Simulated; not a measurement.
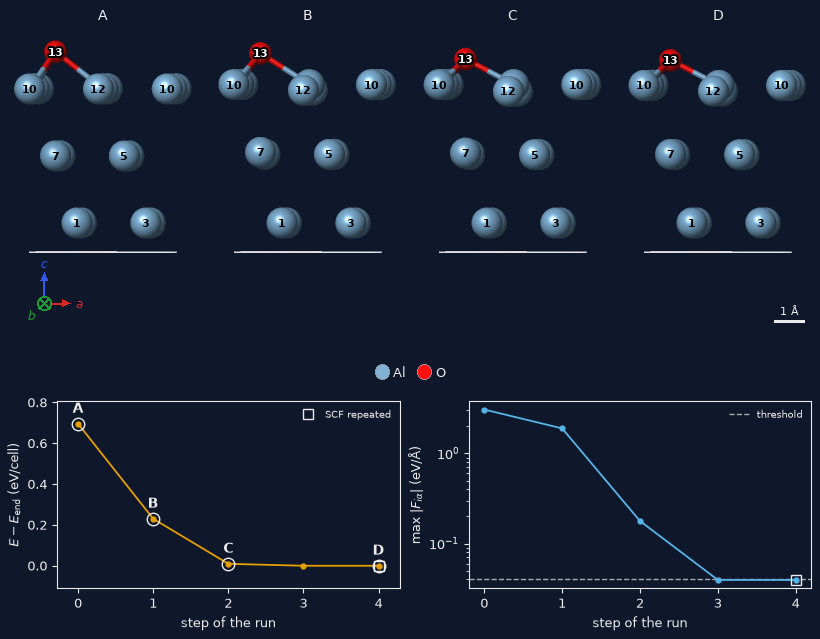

Frames of a constrained relaxation of a slab of composition Al$_{12}$O (cut from the Fm-3m phase), marked on the history of the run. The picture is a ball-and-stick view of the cell of the calculation, outlined in the plane, without the vacuum, seen from a free direction.

Case: 1 O a cell, anchor, over a hollow Al-Al-Al site. The slab is the (1 1 1) face of Al with O on it. 4 atoms are held fixed.

Theory: DFT PBE+D3(BJ), scalar-relativistic, plane waves, PAW.

Input
```yaml
crystal:
  lattice:
    - [5.6324246406, 0.0, 0.0]
    - [-2.8162123203, 4.8778228237, 0.0]
    - [0.0, 0.0, 22.5988554614]
  atoms:
    - { symbol: Al, position: [0.3333333333, 0.1666666667, 0.3540002286] }
    - { symbol: Al, position: [0.3333333333, 0.6666666667, 0.3540002286] }
    - { symbol: Al, position: [0.8333333333, 0.1666666667, 0.3540002286] }
    - { symbol: Al, position: [0.8333333333, 0.6666666667, 0.3540002286] }
    - { symbol: Al, position: [0.6666666667, 0.3333333333, 0.4557499714] }
    - { symbol: Al, position: [0.6666666667, 0.8333333333, 0.4557499714] }
    - { symbol: Al, position: [0.1666666667, 0.3333333333, 0.4557499714] }
    - { symbol: Al, position: [0.1666666667, 0.8333333333, 0.4557499714] }
    - { symbol: Al, position: [0.0, 0.5, 0.5574997142] }
    - { symbol: Al, position: [0.0, 0.0, 0.5574997142] }
    - { symbol: Al, position: [0.5, 0.5, 0.5574997142] }
    - { symbol: Al, position: [0.5, 0.0, 0.5574997142] }
    - { symbol: O, position: [0.1666666667, 0.3333333333, 0.6136972505], spin: 2.0 }
basis:
  ecutwfc: 420
kpoints:
  mp_grid: { grid: [4, 4, 1] }
hamiltonian:
  xc: pbe
  dispersion: d3bj
scf:
  occupations: { method: gaussian, width: 0.1 }
output:
  forces: true
  eigenvalues: true
  populations: true
  write_density: true
  write_potential: true
  elf: true
  volumetric_format: npy
magnetization:
  spin_polarized: true
relax:
  adjacent_minimum: "off"
  f_tol: 0.04
  max_steps: 100
  constraints: [{ sites: [0, 1, 2, 3] }]
efield:
  axis: 3
  dipole_correction: true
  ramp_width: 0.04
```

Run as
```bash
dft run input.yaml --threads 4 --pin off --max-ram 10240MiB --backend cpu --events-out ev --progress --plain --runs-dir out
```

What happens along the run?

Answer. O13 moves most: 0.29 Å along the normal (−c). By element the largest moves are O 0.29 Å, Al 0.12 Å. The cell stays as it was. Among the contacts that change: Al10–O13 2.063 → 1.873 Å. Among the angles between lasting bonds that change: Al9–O13–Al10 86.1° → 100.7°. Over 3 accepted moves (4 points after the start) the energy falls by 0.696 eV per cell of the calculation. The largest force component left free by the constraints goes from 3.1 to 0.039 eV/Å. 1 step only repeated the SCF at the same geometry. The program noted that the starting moments weren't kept. The run took 30 s on 4 threads of Intel(R) Xeon(R) Platinum 8488C (Sapphire Rapids), on a shared host, peak memory 1.1 GiB. From step 0 to 1: Al atoms move most (0.15 Å), energy −0.466 eV per cell of the calculation. From step 1 to 2: O13 moves most (0.20 Å), energy −0.221 eV per cell of the calculation. From step 2 to 4: Al7 moves most (0.05 Å), energy −9.5 meV per cell of the calculation.

```csv
step,"E − E(0), meV/atom","largest force component, eV/Å",note
0,0.00,3.0647,
1,-35.82,1.8948,
2,-52.80,0.1779,
3,-53.52,0.0395,
4,-53.52,0.0394,"same geometry, SCF repeated"
```

Limits of the set-up: the periodic images lie only 5.6 Å apart, so the values are limited by the cell's size.
